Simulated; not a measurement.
System: HRu₁₂N (slab).

The calculation's input:

```
crystal:
  lattice:
    - [5.3951895541, 0.0, 0.0]
    - [-2.6975947771, 4.6723712121, 0.0]
    - [0.0, 0.0, 24.2658179919]
  atoms:
    - { symbol: Ru, position: [0.1666666667, 0.3333333333, 0.3502869758] }
    - { symbol: Ru, position: [0.1666666667, 0.8333333333, 0.3502869758] }
    - { symbol: Ru, position: [0.6666666667, 0.3333333333, 0.3502869758] }
    - { symbol: Ru, position: [0.6666666667, 0.8333333333, 0.3502869758] }
    - { symbol: Ru, position: [0.3333333333, 0.1666666667, 0.4356255808] }
    - { symbol: Ru, position: [0.3333333333, 0.6666666667, 0.4356255808] }
    - { symbol: Ru, position: [0.8333333333, 0.1666666667, 0.4356255808] }
    - { symbol: Ru, position: [0.8333333333, 0.6666666667, 0.4356255808] }
    - { symbol: Ru, position: [0.1666666667, 0.3333333333, 0.5209643292] }
    - { symbol: Ru, position: [0.1666666667, 0.8333333333, 0.5209643292] }
    - { symbol: Ru, position: [0.6666666667, 0.3333333333, 0.5209643292] }
    - { symbol: Ru, position: [0.6666666667, 0.8333333333, 0.5209643292] }
    - { symbol: "N", position: [0.4166666667, 0.8333333333, 0.5910217244] }
    - { symbol: H, position: [0.4478638101, 0.8235499622, 0.6322319569] }
basis:
  ecutwfc: 420
kpoints:
  mp_grid: { grid: [6, 6, 1] }
hamiltonian:
  xc: pbe
  dispersion: d3bj
scf:
  occupations: { method: gaussian, width: 0.1 }
output:
  forces: true
  eigenvalues: true
  write_density: true
  write_potential: true
  elf: true
  volumetric_format: npy
relax:
  adjacent_minimum: "off"
  f_tol: 0.03
  max_steps: 70
  constraints: [{ sites: [0, 1, 2, 3] }]
efield:
  axis: 3
  dipole_correction: true
```

Launched as:

```sh
dft run input.yaml --threads 8 --pin off --max-ram 22528MiB --backend cpu --events-out ev --progress --plain --runs-dir out
```

The fields are those of the run's last geometry, not of the input's.

Relaxed with some atoms or directions held in place (force components of up to 0.4 eV/Å remain); computed without spin polarisation.

These are results of DFT PBE+D3(BJ), scalar-relativistic, plane waves, PAW, not measurements.

What will maps of the valence pseudo-density and electron localisation function show?

Answer. N–H (1.02 Å): ρ at the midpoint is about 2.9 e/Å³; the ELF climbs to about 1 towards the hydrogen, as it does in any bond to H: an ordinary covalent bond to hydrogen.
Ru–Ru (2.70 Å): ρ is about 0.39 e/Å³ halfway; the ELF is about 0.30 at the midpoint (no shared electron pair shows on this line).

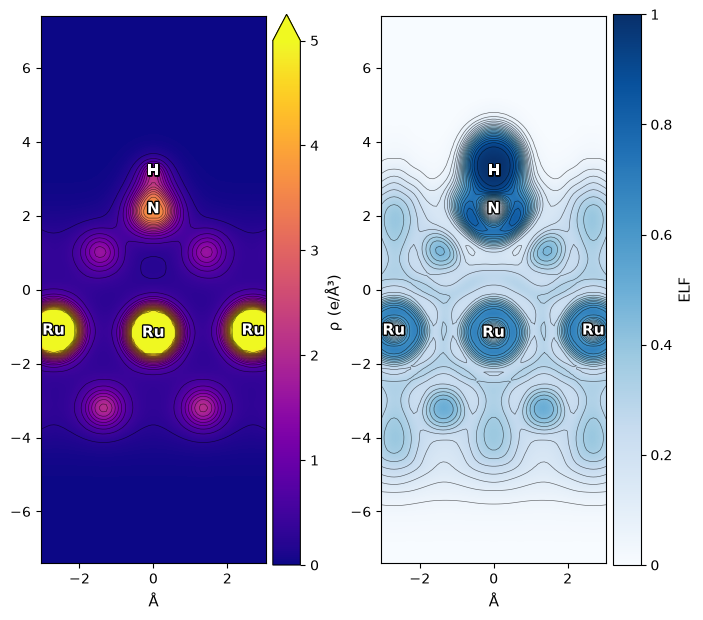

Computed valence pseudo-density and electron localisation function on the (11̄0) plane of the calculation cell, a cut from vacuum to vacuum, in this order. Atoms just off the plane (Ru, 0.8 Å away) can leave unmarked features too.

Core electrons are frozen (PAW), and the valence fields are smoothed inside the atomic spheres.

A run of the PBE+D3(BJ) relaxation behind this (14 atoms in its input) needed 8.3 min of wall time on 8 threads of Intel Xeon at 2.5 GHz (Skylake/Cascade Lake), with a peak memory of 3.3 GiB. The host was shared, and the program was a development build.
